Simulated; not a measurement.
# Run report: GaN, single-point calculation (part 1 of 2)

GaN (slab, 20 atoms in the cell), computed with DFT PBEsol, scalar-relativistic, plane waves, PAW, no spin polarisation.

The structure derives from an entry of the Crystallography Open Database. It belongs to a series of runs on one base structure; here: (1 0 1) slab cut from the bulk. Figures and captions count atoms from 1; the log counts them from 0 in places.

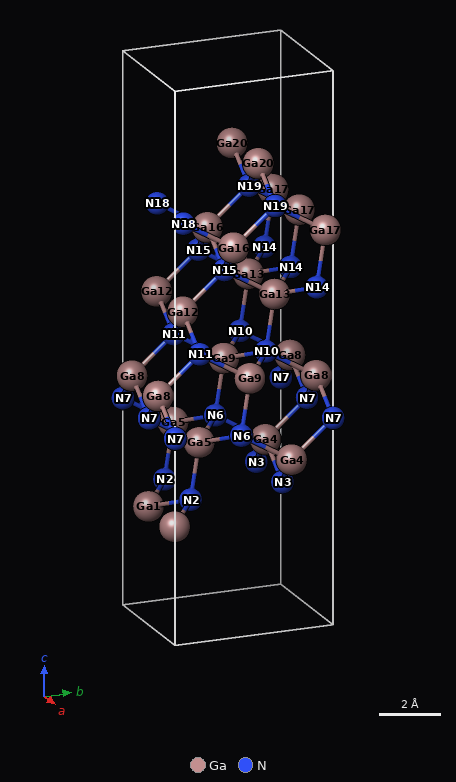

The input geometry (ball-and-stick view of the 2 × 1 repeat of the cell, with the vacuum cut short, seen slightly off an axis; atoms are numbered from 1 in the order of the input).

Input file
```yaml
crystal:
  lattice:
    - [3.1825784895, 0.0, 0.0]
    - [-1.5912892448, 5.8724141529, 0.0]
    - [0.0, 0.0, 26.7631672812]
  atoms:
    - { symbol: Ga, position: [0.5370284539, 0.0740569078, 0.2802358899] }
    - { symbol: "N", position: [0.1218465068, 0.2436930135, 0.2993276426] }
    - { symbol: "N", position: [0.3902036421, 0.7804072842, 0.3144837881] }
    - { symbol: Ga, position: [0.8788141307, 0.7576282614, 0.3560166175] }
    - { symbol: Ga, position: [0.147171266, 0.2943425321, 0.3711727631] }
    - { symbol: "N", position: [0.7319893189, 0.4639786378, 0.3902645157] }
    - { symbol: "N", position: [0.0003464543, 0.0006929085, 0.4054206613] }
    - { symbol: Ga, position: [0.4889569428, 0.9779138857, 0.4469534907] }
    - { symbol: Ga, position: [0.7573140782, 0.5146281564, 0.4621096362] }
    - { symbol: "N", position: [0.3421321311, 0.6842642621, 0.4812013889] }
    - { symbol: "N", position: [0.6104892664, 0.2209785329, 0.4963575344] }
    - { symbol: Ga, position: [0.099099755, 0.19819951, 0.5378903638] }
    - { symbol: Ga, position: [0.3674568903, 0.7349137807, 0.5530465093] }
    - { symbol: "N", position: [0.9522749432, 0.9045498865, 0.572138262] }
    - { symbol: "N", position: [0.2206320786, 0.4412641572, 0.5872944075] }
    - { symbol: Ga, position: [0.7092425671, 0.4184851343, 0.6288272369] }
    - { symbol: Ga, position: [0.9775997025, 0.955199405, 0.6439833825] }
    - { symbol: "N", position: [0.5624177554, 0.1248355108, 0.6630751351] }
    - { symbol: "N", position: [0.8307748907, 0.6615497815, 0.6782312807] }
    - { symbol: Ga, position: [0.3193853793, 0.6387707586, 0.7197641101] }
basis:
  ecutwfc: 420
kpoints:
  mp_grid: { grid: [9, 5, 1] }
hamiltonian:
  xc: pbesol
scf:
  occupations: { method: gaussian, width: 0.05 }
output:
  forces: true
  stress: true
  eigenvalues: true
  write_density: true
  write_potential: true
  elf: true
  volumetric_format: npy
efield:
  axis: 3
  dipole_correction: true
  ramp_width: 0.04
```

Run on 2 threads of Intel Xeon @ 2.50GHz (Skylake/Cascade Lake), 32 GiB of memory available, shared host.

Command:
```bash
dft run input.yaml --threads 2 --pin off --max-ram 5120MiB --backend cpu --events-out ev --progress --plain --runs-dir out
```

What the program printed
```
Warning: crystal.symmetry: narrowed to the stabiliser of the k-point mesh — unitary ops 2 → 1; excluded 1 operation that carries a point of the 9×5×1 mesh (shift [0, 0, 0]) off the mesh (the run samples exactly the mesh kpoints.mp_grid names, as under crystal.symmetry.detect: false, and its converged state has the mesh's symmetry, not the crystal's; ε∞, the Born charges and the force constants of a linear response (`dielectric:` by the response, `phonons.method: dfpt`) are averaged over those of the crystal's operations that the state keeps within a tolerance, where `mesh_tensors`, `unaveraged_element` or `gamma_mean_max_change_ev_ang2` stands beside them; a row that `dielectric.field_direction` solves alone is averaged likewise, with nothing beside; a Γ-centred mesh of equal divisions is mapped onto itself by every operation and keeps the whole group, as does a half-shifted one under kpoints.further_shifts: images)
Engine: dft, x86_64-unknown-linux-gnu
Pseudopotentials: kind: paw
Pseudopotential: Ga, paw, valence charge 13, recommended cutoff 420 eV (normal), Ga.paw
Pseudopotential: N, paw, valence charge 5, recommended cutoff 420 eV (normal), N.paw
Functional definition: PBEsol
  exchange = pbesol_x
  correlation = pbesol_c
Crystal: 20 atoms, lattice volume = 500.188 Å³
Basis set: ecut = 420 eV, 9827 PW (Γ), exchange–correlation on 48×90×360 points (8 copies of the dense FFT grid, shifted against one another)
Bands: 110, of which v1, the nominal top of the filled ones, is band 90 counted from 1 (89 counted from 0)
Symmetry: 1 space group operations
k-points: 23 of 45 (time reversal used)
Non-local potential: Ga, projectors of the file, l = 0: 2, l = 1: 2, l = 2: 3, l = 3: 1
Non-local potential: N, projectors of the file, l = 0: 2, l = 1: 2, l = 2: 1
PAW form: soft (Blöchl's): semilocal exchange-correlation on the pseudo side does not see the compensation charge
PAW frozen core: Ga, regenerated for the run's functional, and the local potential with it (the file was generated under x = pbe(κ = 0.804, μ = 0.2195149727645171), c = pbe(β = 0.06672455060314922))
PAW frozen core: N, regenerated for the run's functional, and the local potential with it (the file was generated under x = pbe(κ = 0.804, μ = 0.2195149727645171), c = pbe(β = 0.06672455060314922))
PAW one-centre angular grid: Ga, 590 points (default); XC on 64 Gauss nodes
PAW one-centre angular grid: N, 110 points (default); XC on 64 Gauss nodes
Initial density: superposition of atomic densities (neutral atoms: chi_scale 0, normalization atom), corrected by the library's trained network
Initial wavefunctions: pseudopotential atomic-orbital guess
Functional: x = pbesol(κ = 0.804, μ = 0.12345679012345678), c = pbesol(β = 0.046)
SCF iter   1: F=—  HF=-41221.437579 eV  |F-HF|=—  |Δ(HF+E_count)|=         —  Δρ=2.82e-2  dr2=4.50e1  ethr=1.77e-3  p=0.042 e·Å  D=1.52e-2 V/Å  ΔV_dip=-0.41 eV  dr2_dipole=3.27e1  V_vac-E_F(+/−)=4.13/4.53 eV  ⟨swp⟩=6.2  Hψ=10206  notcnv=0  defer=249
efield: sawtooth ramp at fractional position 0.9800 (placed from the atoms, in the widest stretch of the axis that holds none; the zero of the levels goes with the place), width 0.0400; the density the first Hamiltonian is built on has a dipole p = 0.042 e·Å; the dipole correction subtracts the counter field D = 1.52e-2 V/Å, which shifts the + side's vacuum level by -0.41 eV against the − side's; the planar-averaged density in the ramp window peaks in size at 7.0e-5 e/Å³
preconditioner: auto → LDOS  [metal: Δε(μ)=0.021 eV  Ē_g=15.407 eV  σ=0.050 eV  W_gap=0.23  n_scr=102 (ndim 8)  ℏωp=22.3 eV  f_vac=0.495  D(μ)=4.99/eV (n_scr^D=24)  β→1.0]
SCF iter   2: F=—  HF=-41237.063123 eV  |F-HF|=—  |Δ(HF+E_count)|=    1.56e1  Δρ=5.21e-2  dr2=3.50e2  ethr=1.77e-3  p=-0.981 e·Å  D=-3.55e-1 V/Å  ΔV_dip=9.49 eV  dr2_dipole=3.00e2  V_vac-E_F(+/−)=9.57/0.08 eV  ⟨swp⟩=4.3  Hψ=4621  notcnv=0  defer=286  recentre
SCF iter   3: F=—  HF=-41221.169945 eV  |F-HF|=—  |Δ(HF+E_count)|=    1.59e1  Δρ=1.70e-2  dr2=1.38e1  ethr=1.77e-3  p=-0.094 e·Å  D=-3.39e-2 V/Å  ΔV_dip=0.91 eV  dr2_dipole=9.83e0  V_vac-E_F(+/−)=5.11/4.20 eV  ⟨swp⟩=3.0  Hψ=5051  notcnv=0  defer=290
SCF iter   4: F=—  HF=-41220.879776 eV  |F-HF|=—  |Δ(HF+E_count)|=   2.90e-1  Δρ=8.36e-3  dr2=3.92e0  ethr=1.77e-3  p=-0.068 e·Å  D=-2.44e-2 V/Å  ΔV_dip=0.65 eV  dr2_dipole=2.90e0  V_vac-E_F(+/−)=4.84/4.19 eV  ⟨swp⟩=2.0  Hψ=3013  notcnv=0  defer=301
SCF iter   5: F=—  HF=-41220.804416 eV  |F-HF|=—  |Δ(HF+E_count)|=   7.54e-2  Δρ=3.91e-3  dr2=6.02e-1  ethr=1.77e-3  p=-0.041 e·Å  D=-1.50e-2 V/Å  ΔV_dip=0.40 eV  dr2_dipole=3.98e-1  V_vac-E_F(+/−)=4.74/4.34 eV  ⟨swp⟩=1.5  Hψ=2913  notcnv=0  defer=313
SCF iter   6: F=—  HF=-41220.796670 eV  |F-HF|=—  |Δ(HF+E_count)|=   7.75e-3  Δρ=4.47e-3  dr2=1.01e0  ethr=3.35e-4  p=-0.035 e·Å  D=-1.26e-2 V/Å  ΔV_dip=0.34 eV  dr2_dipole=6.77e-1  V_vac-E_F(+/−)=4.72/4.39 eV  ⟨swp⟩=2.2  Hψ=2363  notcnv=0  defer=315
SCF iter   7: F=—  HF=-41220.788728 eV  |F-HF|=—  |Δ(HF+E_count)|=   7.94e-3  Δρ=1.89e-3  dr2=1.63e-1  ethr=3.35e-4  p=-0.041 e·Å  D=-1.48e-2 V/Å  ΔV_dip=0.40 eV  dr2_dipole=9.28e-2  V_vac-E_F(+/−)=4.77/4.38 eV  ⟨swp⟩=1.7  Hψ=2708  notcnv=0  defer=312
SCF iter   8: F=—  HF=-41220.787707 eV  |F-HF|=—  |Δ(HF+E_count)|=   1.02e-3  Δρ=1.09e-3  dr2=5.00e-2  ethr=9.08e-5  p=-0.043 e·Å  D=-1.54e-2 V/Å  ΔV_dip=0.41 eV  dr2_dipole=2.69e-2  V_vac-E_F(+/−)=4.78/4.37 eV  ⟨swp⟩=1.7  Hψ=2320  notcnv=0  defer=312
SCF iter   9: F=—  HF=-41220.786910 eV  |F-HF|=—  |Δ(HF+E_count)|=   7.97e-4  Δρ=4.63e-4  dr2=3.15e-3  ethr=2.78e-5  p=-0.041 e·Å  D=-1.49e-2 V/Å  ΔV_dip=0.40 eV  dr2_dipole=2.67e-4  V_vac-E_F(+/−)=4.79/4.40 eV  ⟨swp⟩=2.0  Hψ=2758  notcnv=0  defer=318
SCF iter  10: F=—  HF=-41220.786728 eV  |F-HF|=—  |Δ(HF+E_count)|=   1.82e-4  Δρ=3.68e-4  dr2=1.07e-3  ethr=1.75e-6  p=-0.043 e·Å  D=-1.55e-2 V/Å  ΔV_dip=0.41 eV  dr2_dipole=2.98e-5  V_vac-E_F(+/−)=4.78/4.37 eV  ⟨swp⟩=2.4  Hψ=3594  notcnv=0  defer=318
SCF iter  11: F=—  HF=-41220.786687 eV  |F-HF|=—  |Δ(HF+E_count)|=   4.17e-5  Δρ=2.29e-4  dr2=4.41e-4  ethr=5.92e-7  p=-0.041 e·Å  D=-1.49e-2 V/Å  ΔV_dip=0.40 eV  dr2_dipole=4.56e-5  V_vac-E_F(+/−)=4.78/4.38 eV  ⟨swp⟩=2.0  Hψ=2744  notcnv=0  defer=318
SCF iter  12: F=—  HF=-41220.786683 eV  |F-HF|=—  |Δ(HF+E_count)|=   3.29e-6  Δρ=1.26e-4  dr2=1.12e-4  ethr=2.45e-7  p=-0.041 e·Å  D=-1.47e-2 V/Å  ΔV_dip=0.39 eV  dr2_dipole=8.65e-7  V_vac-E_F(+/−)=4.77/4.37 eV  ⟨swp⟩=2.0  Hψ=3003  notcnv=0  defer=318
SCF iter  13: F=—  HF=-41220.786693 eV  |F-HF|=—  |Δ(HF+E_count)|=   9.41e-6  Δρ=5.57e-5  dr2=2.06e-5  ethr=6.25e-8  p=-0.040 e·Å  D=-1.44e-2 V/Å  ΔV_dip=0.39 eV  dr2_dipole=2.14e-6  V_vac-E_F(+/−)=4.76/4.38 eV  ⟨swp⟩=2.0  Hψ=3894  notcnv=0  defer=318
SCF iter  14: F=—  HF=-41220.786685 eV  |F-HF|=—  |Δ(HF+E_count)|=   7.92e-6  Δρ=2.55e-5  dr2=3.83e-6  ethr=1.14e-8  p=-0.040 e·Å  D=-1.43e-2 V/Å  ΔV_dip=0.38 eV  dr2_dipole=1.31e-11  V_vac-E_F(+/−)=4.76/4.38 eV  ⟨swp⟩=2.1  Hψ=3388  notcnv=0  defer=320
SCF iter  15: F=—  HF=-41220.786687 eV  |F-HF|=—  |Δ(HF+E_count)|=   2.50e-6  Δρ=1.23e-5  dr2=1.01e-6  ethr=2.13e-9  p=-0.039 e·Å  D=-1.43e-2 V/Å  ΔV_dip=0.38 eV  dr2_dipole=1.18e-7  V_vac-E_F(+/−)=4.76/4.38 eV  ⟨swp⟩=2.0  Hψ=4103  notcnv=0  defer=320
SCF iter  16: F=—  HF=-41220.786688 eV  |F-HF|=—  |Δ(HF+E_count)|=   9.96e-7  Δρ=6.05e-6  dr2=2.86e-7  ethr=5.60e-10  p=-0.039 e·Å  D=-1.42e-2 V/Å  ΔV_dip=0.38 eV  dr2_dipole=6.50e-9  V_vac-E_F(+/−)=4.76/4.38 eV  ⟨swp⟩=2.0  Hψ=4095  notcnv=0  defer=320
SCF iter  17: F=-41220.786689 eV  HF=-41220.786689 eV  |F-HF|=7.24e-8  |Δ(HF+E_count)|=   2.11e-7  Δρ=2.83e-6  dr2=5.85e-8  ethr=5.56e-11  p=-0.039 e·Å  D=-1.42e-2 V/Å  ΔV_dip=0.38 eV  dr2_dipole=2.48e-9  V_vac-E_F(+/−)=4.76/4.38 eV  ⟨swp⟩=22.7  Hψ=23433  notcnv=0
SCF 1 converged in 17 iterations: F = -41220.786689 eV  dr2 = 5.85e-8
  greatest PAW one-centre occupation: 0.996 electrons in one spin orbital (limit 2), on the Ga atom at site 0 (counted from 0), in its partial waves of l = 2
```

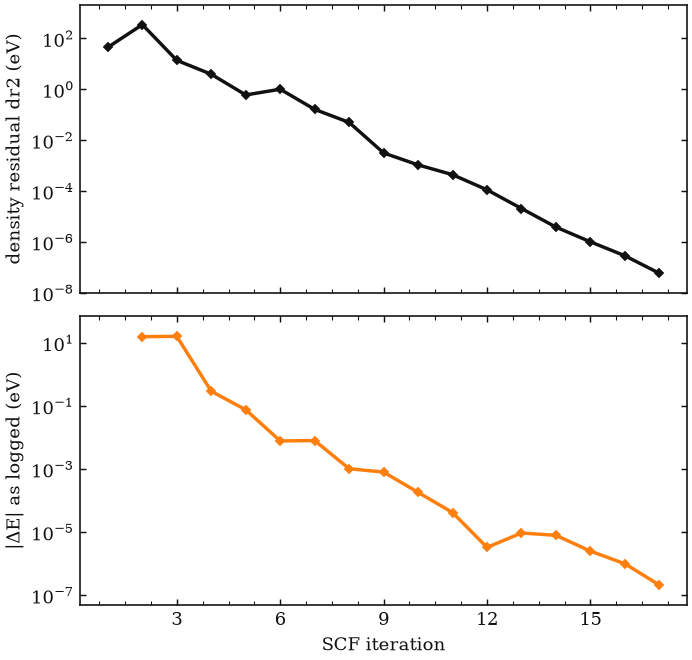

Convergence of the self-consistent field: density residual dr2 and size of the energy change against the SCF iteration. The residual comes down, with one marked jump up, by a factor of about 8, at step 2.

```
WARN: The output density's exchange-correlation potential varies sharply where the density is thin. Do not read a vacuum level from v_tot or v_xc, or from such a field of the output density. On a cell that repeats whose density bears no net charge and no dipole along the vacuum's axis use v_es (v_loc + v_h of the components); under efield.dipole_correction with no amplitude use v_es + v_field, which holds any external_charges[].barrier, or the levels of the report's work_function block, which leave it out; under a non-zero efield.amplitude the vacuum is tilted and has no level; on a cell that repeats and bears such a dipole with no correction it is tilted too, and efield.dipole_correction with no amplitude gives each side of its ramp a level where efield: is served; in a cell that repeats whose density bears a net charge (total_charge, or a fill off its count) it is curved and has none; of a slab under crystal.periodic whose density bears no net charge use v_es, which has a level on each side, short of where the two are joined; of another it falls or rises all the way out and has none; of a slab beside external_charges read slab_vacuum_level instead, which it has where they leave it neutral. The grid or the basis barely resolves most such structure, and the values can differ between equally converged runs; as a rule a tighter scf.convergence.dr2_threshold does not remove it. Where the density itself ripples (under the LDA too) a higher basis.ecutwfc lessens it. The files hold the spikes' plane waves up to the density's cutoff. Files: v_tot_of_output_density and the like, and their columns of v_z.tsv (output.write_potential); v_xc_of_output_density and the like, and their columns of v_comp_z.tsv (output.write_potential_components). Measured: with its Gaussian average of σ = 0.25 Å subtracted twice, the exchange-correlation potential is over 0.1 eV at 225 of the grid points where the equally averaged density (valence and model cores) is under 1e-3 e/Å³, and 0.210 eV at the most among them, at an averaged density of 1.8e-7 e/Å³. The input density's (outcome.potential() and, of a run that writes arrays, v_tot and v_xc) is over 0.1 eV, so measured, at 578 points of its own thin density, 0.241 eV at the most. See output.write_potential in the manual, Limitations
SCF converged after 17 iterations
Free energy (F): -41220.786689 eV
Harris-Foulkes:  -41220.786689 eV  (|F-HF|=7.24e-8)
Internal energy: -41220.776968 eV  (E = F + TS)
E sigma→0 (E₀):  -41220.781828 eV
Entropy (-TS):   -0.009721 eV (-0.486 meV/atom)
Fermi energy:    1.968696 eV
Dipole field:    D = -0.014273 V/Å  (p = -0.039453 e·Å, saw-weighted, corrected)
Work function:   Φ+ = 4.7571 eV   Φ− = 4.3751 eV
Levels:          The Fermi level and band energies are counted from a zero that moves with the ramp; work functions are not
```

Time and hardware: the PBEsol single point behind this (20 atoms in its input) needed 2.1 min of wall time on 2 threads of Intel Xeon Platinum 8259CL (Skylake/Cascade Lake). The machine was shared, and the program was a development build.
